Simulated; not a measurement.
```cif
data_structure
_symmetry_space_group_name_H-M 'P 1'
_symmetry_Int_Tables_number 1
_cell_length_a 3.4470
_cell_length_b 3.4470
_cell_length_c 35.2488
_cell_angle_alpha 90.000
_cell_angle_beta 90.000
_cell_angle_gamma 120.000
_cell_volume 362.71
loop_
_atom_site_label
_atom_site_type_symbol
_atom_site_fract_x
_atom_site_fract_y
_atom_site_fract_z
_atom_site_occupancy
S1 S 0.33333 0.66667 0.43310 1
Ga1 Ga 0.66667 0.33333 0.46464 1
Ga2 Ga 0.66667 0.33333 0.53536 1
S2 S 0.33333 0.66667 0.56690 1
```

Not relaxed (largest force 0.8 eV/Å).

Method: DFT PBE+D3(BJ), scalar-relativistic, plane waves, PAW.

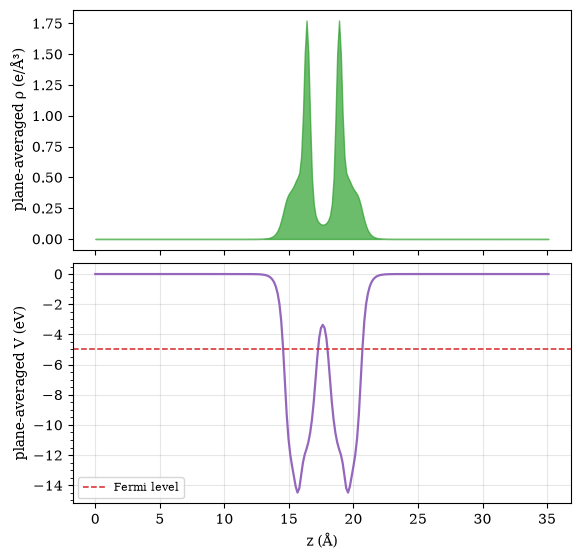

GaS (slab). Plane average of the electrostatic potential energy of an electron and of the valence electron density across the slab.

The density is the valence pseudo-density of a PAW calculation; it isn't the true density close to the nuclei.

> How far above the Fermi level of the calculation is the vacuum level?

4.9 eV. The slab has a gap, so where the Fermi level lies in it, or at its edge, is a convention, and this isn't a work function in the metallic sense.

> How thick is the slab, and how wide the vacuum?

The outermost nuclei are 4.7 Å apart, in 4 atomic planes; the rest of the cell's height, 30.5 Å, is vacuum.

The PBE+D3(BJ) single point behind this (4 atoms in its input) needed 15 s on one thread of Arm Neoverse V1, with a peak memory of 0.47 GiB. Launch command: `dft run input.yaml --threads 1 --pin off --max-ram 3072MiB --backend cpu --events-out ev --progress --plain --runs-dir out`. The host was shared with other jobs. The program was a development build.
